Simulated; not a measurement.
```
CELL_PARAMETERS angstrom
4.08803 0.00000 0.00000
0.00000 4.08803 0.00000
0.00000 0.00000 2.85133
ATOMIC_POSITIONS crystal
Al 0.50000 0.00000 0.50000
Al 0.00000 0.50000 0.50000
Cu 0.00000 0.00000 0.00000
```

Space group P4/mmm; a structure from a database of computed crystals, not necessarily the ambient phase; computed without spin polarisation.

Method: DFT r2SCAN, scalar-relativistic, plane waves, PAW.

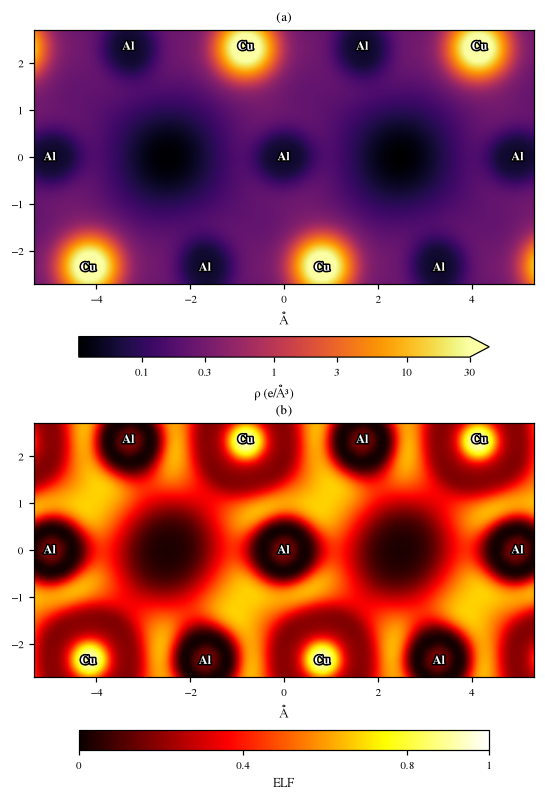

Al2Cu. (a) valence pseudo-density; (b) electron localisation function on the (111) plane of the conventional cell.

The density is the valence pseudo-density of a PAW calculation; it isn't the true density close to the nuclei.

Q: What does the map show?

A: The plane passes through Al and Cu nuclei.
Al–Cu (2.49 Å): ρ is about 0.31 e/Å³ halfway; the ELF peaks at about 0.60 between the atoms.
Between the atoms the lowest density in this plane is 0.03 e/Å³.
The features right at Cu lie inside the PAW spheres, where the map follows smoothed inner orbitals and isn't to be read closely.

Q: Does the calculation give a band gap?

A: It has no gap at the Fermi level in this calculation.

Cost: the r2SCAN single point behind this (3 atoms in its input) took 83 s of wall time on one thread of Intel Xeon at 2.5 GHz (Skylake/Cascade Lake), with a peak memory of 0.67 GiB. The host was shared with other jobs. The program was a development build.
